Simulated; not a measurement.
Given this structure:

```cif
data_structure
_symmetry_space_group_name_H-M 'P 1'
_symmetry_Int_Tables_number 1
_cell_length_a 5.6583
_cell_length_b 5.6583
_cell_length_c 5.6583
_cell_angle_alpha 90.000
_cell_angle_beta 90.000
_cell_angle_gamma 90.000
_cell_volume 181.16
loop_
_atom_site_label
_atom_site_type_symbol
_atom_site_fract_x
_atom_site_fract_y
_atom_site_fract_z
_atom_site_occupancy
Ga1 Ga 0.00000 0.00000 0.00000 1
As1 As 0.75000 0.25000 0.25000 1
Ga2 Ga 0.00000 0.50000 0.50000 1
As2 As 0.75000 0.75000 0.75000 1
Ga3 Ga 0.50000 0.00000 0.50000 1
As3 As 0.25000 0.25000 0.75000 1
Ga4 Ga 0.50000 0.50000 0.00000 1
As4 As 0.25000 0.75000 0.25000 1
```

### Work out the structure from the coordinates.

Chemical formula GaAs. The structure has F-43m (No. 216) symmetry and a face-centred cubic lattice. It belongs to the family called zinc blende (sphalerite type). One cell contains 4 Ga, 4 As, 8 atoms in all. The polyhedra are GaAs4 tetrahedra; they share corners. Ga bonds to four As in a tetrahedral arrangement at 2.45 Å. Each As atom has four Ga in a tetrahedral arrangement at 2.45 Å around it. The bonds build a three-dimensional framework.

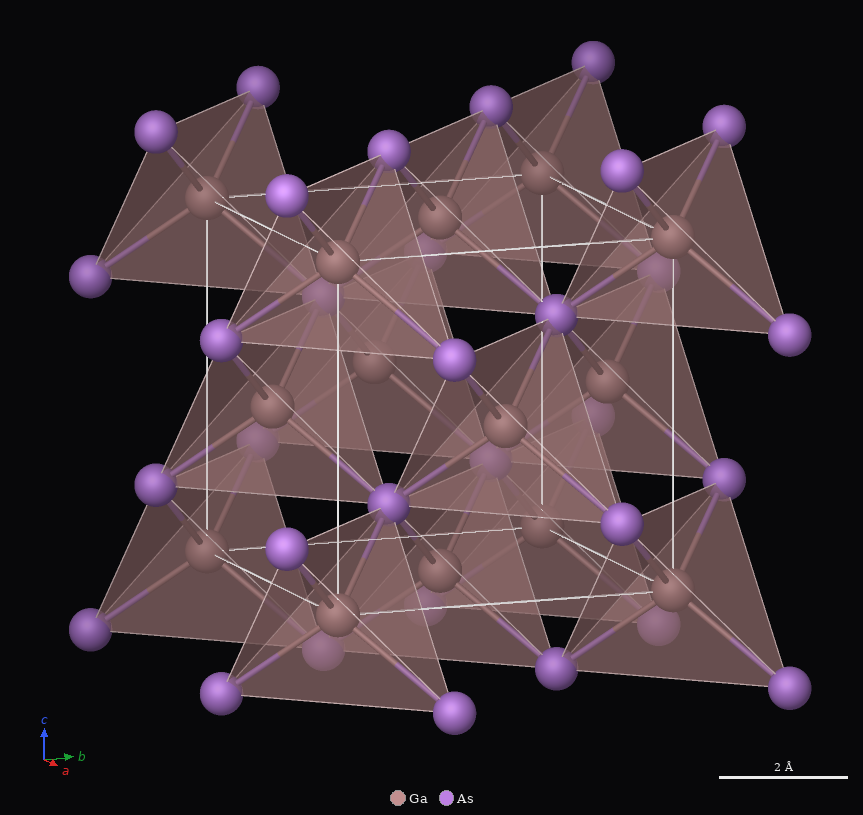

Polyhedral drawing of the structure, looking slightly off an axis. The frame is the conventional unit cell; atoms at its boundary are shown with their periodic copies. Some neighbours outside the box are added. Colours: gallium pink, arsenic purple.

Starting structure: a structure as deposited in the Crystallography Open Database. Earlier steps of the study may have refined or changed the cell and positions. A calculation with the program used it as input.

Time and hardware: the PBEsol single point behind this (4 atoms in its input) took 25 s of wall time on one thread of Intel Xeon Platinum 8259CL (Skylake/Cascade Lake), with a peak memory of 0.5 GiB. Command: `dft run input.yaml --threads 1 --pin off --max-ram 2560MiB --backend cpu --events-out ev --progress --plain --runs-dir out`. The host was shared with other jobs. The program was a development build.
